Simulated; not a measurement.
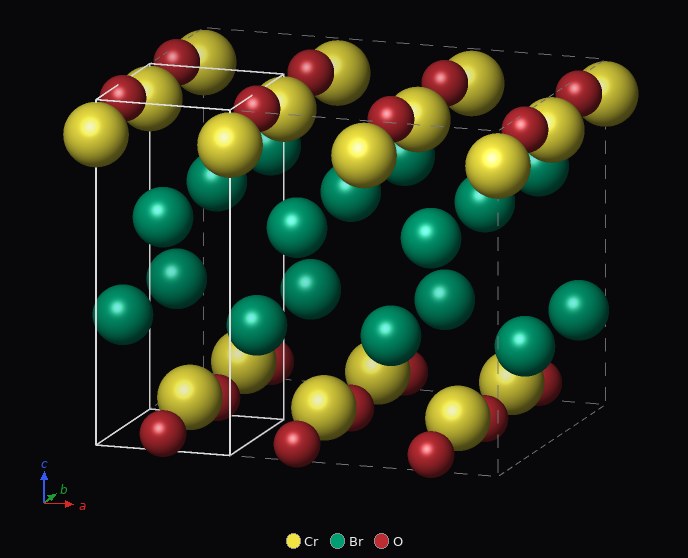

Spheres-only drawing of the structure, looking slightly off an axis. Shown are 3×2×1 repeats of the conventional unit cell, one of them outlined in solid lines. Cell: a = 3.313 Å, b = 3.893 Å, c = 8.301 Å, α = 90.00°, β = 90.00°, γ = 90.00°.

Characterise what is shown.

The material is CrBrO. Its lattice is primitive orthorhombic, its space group Pmmn (No. 59). The cell comprises 2 formula units: 2 Cr, 2 Br, 2 O. Around each Cr lie four O and two Br (about 2.0 to 2.1 Å to O, 2.5 Å to Br). The coordination shell of Br holds two Cr in a bent arrangement at about 2.5 Å. The neighbours of O are four Cr at about 2.0 to 2.1 Å. Some metal-metal contacts may not be counted.

The structure comes from a structure based on an entry of the Crystallography Open Database. The geometry comes from a coarse first relaxation with DFT PBE+U+D3(BJ), scalar-relativistic, plane waves, PAW.

Cost: the PBE+U+D3(BJ) cell relaxation behind this (6 atoms in its input) took 84 s of wall time on 2 threads of Arm Neoverse V2, with a peak memory of 0.74 GiB. The host was shared with other jobs. The program was a development build.
